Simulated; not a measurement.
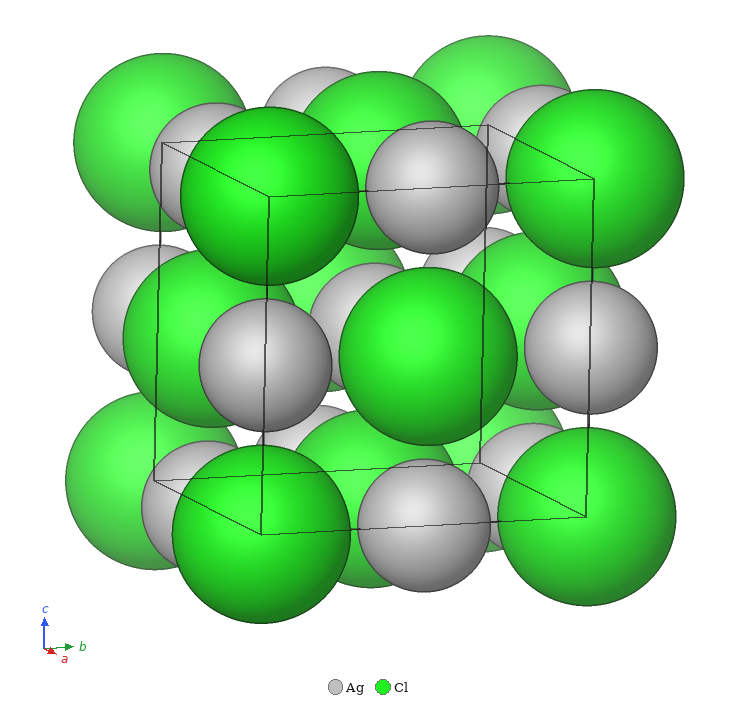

Drawn in the space-filling manner and seen from a general direction. The edges of the drawn cell (a repeat of the simulation cell) are marked.

AgCl, a = 5.61 Å, b = 5.61 Å, c = 5.61 Å, α = 88.57°, β = 90.00°, γ = 90.00°.

The numbers come from DFT PBE, scalar-relativistic, plane waves, PAW, using plane waves to 420 eV, k-points about 0.24 Å⁻¹ apart, Gaussian smearing of 0.05 eV, no spin polarisation.

Question: Classify it as metallic or gapped, with the value.

Answer: A semiconductor at this level, with a gap of 0.90 eV on the k-mesh (the true edges may lie between mesh points, so the gap can be somewhat smaller).

Question: State the hydrostatic pressure.

Answer: The computed pressure is 0.0 GPa, close to zero.

Its origin is a structure as deposited in the Crystallography Open Database. The cell was then strained or its atoms displaced on purpose. It went into a calculation with the program.

The PBE single point behind this (2 atoms in its input) took 3.9 s on one thread (processor not recorded). The program was a development build.
